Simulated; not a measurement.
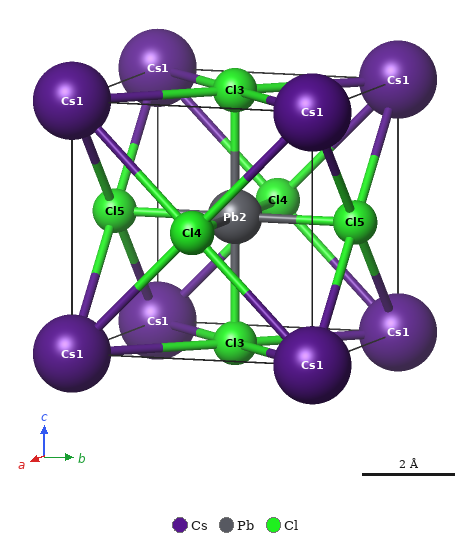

**Figure 1.** The structure as given in the input (ball-and-stick view of the cell of the calculation, seen slightly off an axis; atoms are numbered from 1 in the order of the input).

## CsPbCl3: a changed input and its effect

System: CsPbCl3 (5 atoms in the cell).
Method of run A: DFT with PBEsol, PAW plane waves, no spin polarisation.

The structure derives from an entry of the Crystallography Open Database. Text and figures count atoms from 1; the logs count them from 0 in places.

Input file, run A:
```yaml
crystal:
  lattice:
    - [5.577327, 0.0, 0.0]
    - [0.0, 5.577327, 0.0]
    - [0.0, 0.0, 5.577327]
  atoms:
    - { symbol: Cs, position: [0.0, 0.0, 0.0] }
    - { symbol: Pb, position: [0.5, 0.5, 0.5] }
    - { symbol: Cl, position: [0.5, 0.5, 0.0] }
    - { symbol: Cl, position: [0.0, 0.5, 0.5] }
    - { symbol: Cl, position: [0.5, 0.0, 0.5] }
  symmetry: { tolerance: 0.0003 }
kpoints:
  mp_grid: { grid: [3, 3, 3], shift: [0, 0, 0] }
magnetization:
  spin_polarized: false
scf:
  occupations: { method: fermi_dirac }
hamiltonian:
  pseudopotentials: { kind: paw }
  xc: pbesol
basis:
  ecutwfc: 420
output:
  forces: true
  stress: true
  eigenvalues: true
relax:
  max_steps: 40
  cell: {}
```

Command:
```bash
dft run input.yaml --threads 1 --pin off --max-ram 2560MiB --backend cpu --events-out ev --progress --plain --runs-dir out
```

Hardware: 1 thread of Arm Neoverse V1, 24 GiB of memory available, shared host.

Output, shortened to warnings, some set-up lines, iterations and results (run A):
```
Basis set: ecut = 420 eV, 3407 PW (Γ), exchange–correlation on 80×80×80 points (8 copies of the dense FFT grid, shifted against one another)
Symmetry: 48 space group operations
k-points: 4 of 27
Initial density: superposition of atomic densities (neutral atoms: chi_scale 0, normalization atom), corrected by the library's trained network
[...]
SCF iter   1: F=—  HF=-20530.738198 eV  |F-HF|=—  |Δ(HF+E_count)|=         —  Δρ=4.13e-3  dr2=4.42e-2  ethr=1.77e-3  ⟨swp⟩=6.5  Hψ=539  notcnv=0
SCF iter   2: F=—  HF=-20530.724603 eV  |F-HF|=—  |Δ(HF+E_count)|=   1.36e-2  Δρ=1.31e-3  dr2=3.25e-3  ethr=1.00e-4  ⟨swp⟩=2.0  Hψ=174  notcnv=0
SCF iter   3: F=—  HF=-20530.724022 eV  |F-HF|=—  |Δ(HF+E_count)|=   5.81e-4  Δρ=4.61e-4  dr2=2.72e-4  ethr=7.38e-6  ⟨swp⟩=2.2  Hψ=199  notcnv=0
SCF iter   4: F=—  HF=-20530.724100 eV  |F-HF|=—  |Δ(HF+E_count)|=   7.78e-5  Δρ=8.22e-5  dr2=1.26e-5  ethr=6.19e-7  ⟨swp⟩=2.0  Hψ=154  notcnv=0
SCF iter   5: F=—  HF=-20530.724118 eV  |F-HF|=—  |Δ(HF+E_count)|=   1.78e-5  Δρ=2.03e-5  dr2=5.32e-7  ethr=2.86e-8  ⟨swp⟩=2.2  Hψ=200  notcnv=0
[... 17 lines ...]
SCF iter   2: F=—  HF=-20530.725598 eV  |F-HF|=—  |Δ(HF+E_count)|=   9.42e-6  Δρ=3.15e-6  dr2=2.70e-9  ethr=3.11e-11  ⟨swp⟩=3.5  Hψ=276  notcnv=0
SCF iter   3: F=—  HF=-20530.725598 eV  |F-HF|=—  |Δ(HF+E_count)|=   4.06e-8  Δρ=6.02e-7  dr2=1.29e-10  ethr=6.13e-12  ⟨swp⟩=2.2  Hψ=179  notcnv=0
SCF iter   4: F=-20530.725598 eV  HF=-20530.725598 eV  |F-HF|=3.64e-12  |Δ(HF+E_count)|=   1.36e-9  Δρ=5.38e-8  dr2=3.17e-12  ethr=1.00e-12  ⟨swp⟩=6.5  Hψ=480  notcnv=0
SCF 4 converged in 4 iterations: F = -20530.725598 eV  dr2 = 3.17e-12
relax step   4: F+E_penalty+E_count = -20530.72559793 eV  Δ(F+E_penalty+E_count) = -4.870e-5 eV  max|allowed force component| = 2.756e-29 eV/Å  Δτ_max = 0.0000 Å  P = +0.002 …
basis re-selected at this cell: Δ(F+E_penalty+E_count) = -4.870e-5 eV, ΔP = +0.000 GPa vs the last step (what re-selecting the basis moved, of the pressure what is left beyond the Pulay correction that the steps carried, after the strain that the cell walked since its last selection, with what the …
SCF converged after 4 iterations
Free energy (F): -20530.725598 eV
Harris-Foulkes:  -20530.725598 eV  (|F-HF|=3.64e-12)
Internal energy: -20530.725598 eV  (E = F + TS)
E sigma→0 (E₀):  -20530.725598 eV
Fermi energy:    4.814214 eV
--- Per-component energies (eV) ---
  E_band       = -236.078683
  E_kinetic    = 911.388383
  E_local      = -2663.803288  (includes V_loc(G=0)·N_el)
  E_nonlocal   = 470.230206
  E_hartree    = 1006.674752
  E_xc         = -710.369385
  E_vxc        = -623.577876  (∫ρ·V_xc dr)
  E_paw        = -17161.433479  (= ΣΔE_a)
  E_vpaw       = -343.665919  (= ΣTr[D̂ρ^β])
  E_aug_tail   = 0.000329  (compensation charges beyond the density's cutoff)
  E_ewald      = -2383.854689
  E_core_change = 0.441573  (= ΣΔE_core)
  E_smearing   = -0.000000  (= −TS)
  E_closure    = 0.000000  (closes the sum)
  Σ components = -20530.725598   (vs F -20530.725598, Δ=0.00e0)
--- Forces (eV/Å), atoms counted from 1 ---
  atom   1  Cs     0.00000000    -0.00000000    -0.00000000
  atom   2  Pb     0.00000000    -0.00000000    -0.00000000
  atom   3  Cl    -0.00000000    -0.00000000     0.00000000
  atom   4  Cl    -0.00000000    -0.00000000    -0.00000000
  atom   5  Cl     0.00000000    -0.00000000    -0.00000000
  max |Σ_I F_I| component: 3.05e-29 eV/Å
--- Stress (GPa, compression-positive) ---
        0.002282       0.000000       0.000000
        0.000000       0.002282       0.000000
        0.000000       0.000000       0.002282
  P = ⅓ Tr σ = 0.0023 GPa (0.023 kbar)
--- Relaxed structure (3 steps of the walk, 3 accepted, 1 SCFs on fresh bases) ---
  F+E_penalty+E_count = -20530.72559793 eV   max|allowed force component| = 2.756e-29 eV/Å   (the final SCF, on the basis selected at the relaxed cell)
  cell:  # Å, volume = 175.2780 Å³
    - [5.59640533374721, 3.861890773901488e-34, 2.407412430484045e-34]
    - [1.293984181385174e-34, 5.59640533374721, -1.6049416203226965e-35]
    - [4.81482486096809e-35, -1.6049416203226965e-35, 5.59640533374721]
  atoms:
[...]
```

The input of run B differs as follows (lines with − go, lines with + come):
```diff
-  mp_grid: { grid: [3, 3, 3], shift: [0, 0, 0] }
+  mp_grid: { grid: [4, 4, 4], shift: [0, 0, 0] }
+  ecutrho_ratio: 6
```

How does run B compare with run A?

The free energy of run B is 24.8 meV per atom higher, the joint effect of these numerical settings. The volume per atom goes from 35.06 to 35.59 Å³. The SCF takes 20 iterations over all geometry steps against 19. The irreducible k-points go from 4 to 10. On the same kind of shared host run B took about 2 times as long.

Output, shortened to warnings, some set-up lines, iterations and results (run B):
```
Basis set: ecut = 420 eV, 3407 PW (Γ), exchange–correlation on 96×96×96 points (8 copies of the dense FFT grid, shifted against one another)
Symmetry: 48 space group operations
k-points: 10 of 64
Initial density: superposition of atomic densities (neutral atoms: chi_scale 0, normalization atom), corrected by the library's trained network
[...]
SCF iter   1: F=—  HF=-20530.600151 eV  |F-HF|=—  |Δ(HF+E_count)|=         —  Δρ=2.94e-3  dr2=2.35e-2  ethr=1.77e-3  ⟨swp⟩=7.0  Hψ=1354  notcnv=0
SCF iter   2: F=—  HF=-20530.592255 eV  |F-HF|=—  |Δ(HF+E_count)|=   7.90e-3  Δρ=1.02e-3  dr2=2.03e-3  ethr=5.34e-5  ⟨swp⟩=2.0  Hψ=473  notcnv=0
SCF iter   3: F=—  HF=-20530.591942 eV  |F-HF|=—  |Δ(HF+E_count)|=   3.13e-4  Δρ=3.24e-4  dr2=1.53e-4  ethr=4.62e-6  ⟨swp⟩=2.0  Hψ=454  notcnv=0
SCF iter   4: F=—  HF=-20530.592000 eV  |F-HF|=—  |Δ(HF+E_count)|=   5.81e-5  Δρ=9.39e-5  dr2=1.68e-5  ethr=3.48e-7  ⟨swp⟩=2.1  Hψ=485  notcnv=0
SCF iter   5: F=—  HF=-20530.592020 eV  |F-HF|=—  |Δ(HF+E_count)|=   1.91e-5  Δρ=1.63e-5  dr2=5.31e-7  ethr=3.82e-8  ⟨swp⟩=2.0  Hψ=384  notcnv=0
[... 18 lines ...]
SCF iter   2: F=—  HF=-20530.601397 eV  |F-HF|=—  |Δ(HF+E_count)|=   1.83e-5  Δρ=9.37e-6  dr2=1.94e-8  ethr=2.05e-10  ⟨swp⟩=2.7  Hψ=548  notcnv=0
SCF iter   3: F=—  HF=-20530.601399 eV  |F-HF|=—  |Δ(HF+E_count)|=   1.67e-6  Δρ=1.26e-6  dr2=4.81e-10  ethr=4.40e-11  ⟨swp⟩=2.0  Hψ=453  notcnv=0
SCF iter   4: F=-20530.601399 eV  HF=-20530.601399 eV  |F-HF|=1.46e-11  |Δ(HF+E_count)|=   2.52e-8  Δρ=9.76e-8  dr2=1.29e-11  ethr=1.00e-12  ⟨swp⟩=7.5  Hψ=1302  notcnv=0
SCF 4 converged in 4 iterations: F = -20530.601399 eV  dr2 = 1.29e-11
relax step   4: F+E_penalty+E_count = -20530.60139887 eV  Δ(F+E_penalty+E_count) = -1.335e-4 eV  max|allowed force component| = 1.066e-29 eV/Å  Δτ_max = 0.0000 Å  P = +0.010 …
basis re-selected at this cell: Δ(F+E_penalty+E_count) = -1.335e-4 eV, ΔP = +0.000 GPa vs the last step (what re-selecting the basis moved, of the pressure what is left beyond the Pulay correction that the steps carried, after the strain that the cell walked since its last selection, with what the …
SCF converged after 4 iterations
Free energy (F): -20530.601399 eV
Harris-Foulkes:  -20530.601399 eV  (|F-HF|=1.46e-11)
Internal energy: -20530.601386 eV  (E = F + TS)
E sigma→0 (E₀):  -20530.601392 eV
Entropy (-TS):   -0.000013 eV (-0.003 meV/atom)
Fermi energy:    4.721856 eV
--- Per-component energies (eV) ---
  E_band       = -241.466026
  E_kinetic    = 911.156196
  E_local      = -2681.750453  (includes V_loc(G=0)·N_el)
  E_nonlocal   = 470.216661
  E_hartree    = 1012.717274
  E_xc         = -710.311987
  E_vxc        = -623.458850  (∫ρ·V_xc dr)
  E_paw        = -17161.107967  (= ΣΔE_a)
  E_vpaw       = -343.064210  (= ΣTr[D̂ρ^β])
  E_aug_tail   = 0.000049  (compensation charges beyond the density's cutoff)
  E_ewald      = -2371.962731
  E_core_change = 0.441573  (= ΣΔE_core)
  E_smearing   = -0.000013  (= −TS)
  E_closure    = 0.000000  (closes the sum)
  Σ components = -20530.601399   (vs F -20530.601399, Δ=0.00e0)
--- Forces (eV/Å), atoms counted from 1 ---
  atom   1  Cs     0.00000000    -0.00000000    -0.00000000
  atom   2  Pb     0.00000000     0.00000000    -0.00000000
  atom   3  Cl    -0.00000000     0.00000000    -0.00000000
  atom   4  Cl     0.00000000    -0.00000000    -0.00000000
  atom   5  Cl    -0.00000000    -0.00000000    -0.00000000
  max |Σ_I F_I| component: 9.80e-30 eV/Å
--- Stress (GPa, compression-positive) ---
        0.010173      -0.000000       0.000000
       -0.000000       0.010173      -0.000000
        0.000000      -0.000000       0.010173
  P = ⅓ Tr σ = 0.0102 GPa (0.102 kbar)
--- Relaxed structure (3 steps of the walk, 3 accepted, 1 SCFs on fresh bases) ---
  F+E_penalty+E_count = -20530.60139887 eV   max|allowed force component| = 1.066e-29 eV/Å   (the final SCF, on the basis selected at the relaxed cell)
  cell:  # Å, volume = 177.9276 Å³
    - [5.624463201301222, -1.7253122418468989e-34, 1.2839532962581572e-34]
    - [-1.7253122418468989e-34, 5.624463201301222, -1.6049416203226965e-35]
    - [1.2839532962581572e-34, -1.6049416203226965e-35, 5.624463201301222]
  atoms:
[...]
```

The two runs side by side:

| quantity | run A | run B |
| --- | --- | --- |
| outcome | converged | converged |
| free energy per atom (eV) | −4106.1451 | −4106.1203 |
| gap on the mesh (eV) | 4.18 | – |
| pressure (GPa) | 0.00 | 0.01 |
| volume per atom (Å³) | 35.06 | 35.59 |
| largest force (eV/Å) | 0.000 | 0.000 |
| SCF iterations | 19 | 20 |
| irreducible k-points | 4 | 10 |
| wall time (shared host) | 7.7 s | 16 s |

For both runs: Spin–orbit coupling is left out, which matters for Pb.
